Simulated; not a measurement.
HfH₂

```
Hf H
1.0
     3.38534    0.00000    0.00000
     0.00000    3.38534    0.00000
     0.00000    0.00000    4.10592
Hf H
2 4
Direct
  0.00000 0.00000 0.00000
  0.50000 0.50000 0.50000
  0.00000 0.50000 0.25000
  0.50000 0.00000 0.75000
  0.50000 0.00000 0.25000
  0.00000 0.50000 0.75000
```

Space group I4/mmm; changed on purpose from its base cell (volume × 0.91, shape and atoms relaxed); computed pressure about 17 GPa in this cell.

Level of theory: DFT r2SCAN, scalar-relativistic, plane waves, PAW.

In a PAW calculation such maps are meaningful between the atoms, not at the nuclei.

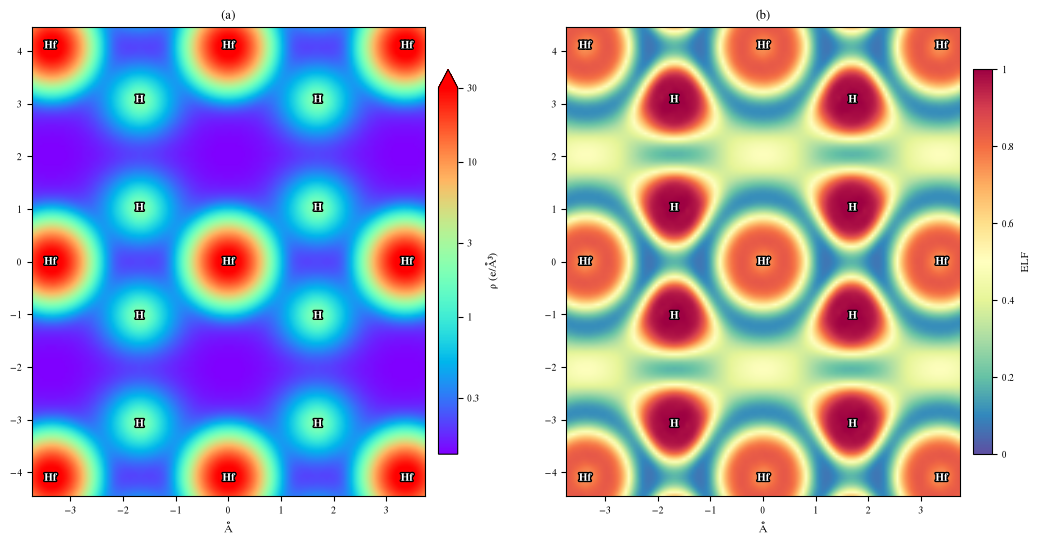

Figure 1. (a) valence charge density (pseudo); (b) electron localisation function on the (010) plane of the conventional cell.

Question: Read the bonding off the picture.

Answer:
- The plane passes through Hf and H nuclei.
- Hf–H (1.98 Å): ρ at the midpoint is about 0.76 e/Å³; the ELF climbs to about 1 towards the hydrogen.
- Between the atoms the lowest density in this plane is 0.13 e/Å³.
- The features right at Hf lie inside the PAW spheres, where the map follows smoothed inner orbitals and isn't to be read closely.

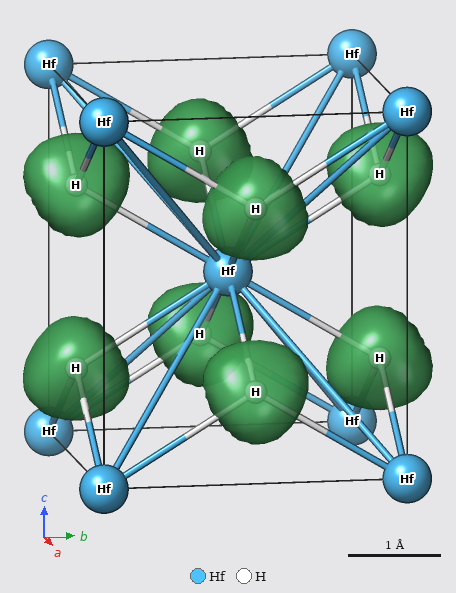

Figure 2. Isosurface of the electron localisation function at 0.8 (green), seen slightly off an axis. Core shells and regions of very low density are left out. Sticks mark near contacts.

Question: Where are the electrons localised?

Answer: At this value the surface marks out four regions around hydrogen nuclei, counted in one cell of 6 atoms. Any copies at cell faces, edges or corners count once. Along the contacts the grid gives the following. Hf–Hf (3.15 Å): the ELF is about 0.25 at the midpoint: no shared electron pair shows on this line.

Question: Metal or insulator at this level of theory?

Answer: It has no gap at the Fermi level in this calculation.

Timing: the r2SCAN fixed-volume relaxation behind this (3 atoms in its input) took 59 s of wall time on one thread of Arm Neoverse V1, with a peak memory of 0.52 GiB. The command was `dft run input.yaml --threads 1 --pin off --max-ram 2560MiB --backend cpu --events-out ev --progress --plain --runs-dir out`. The host was shared with other jobs. The program was a development build.
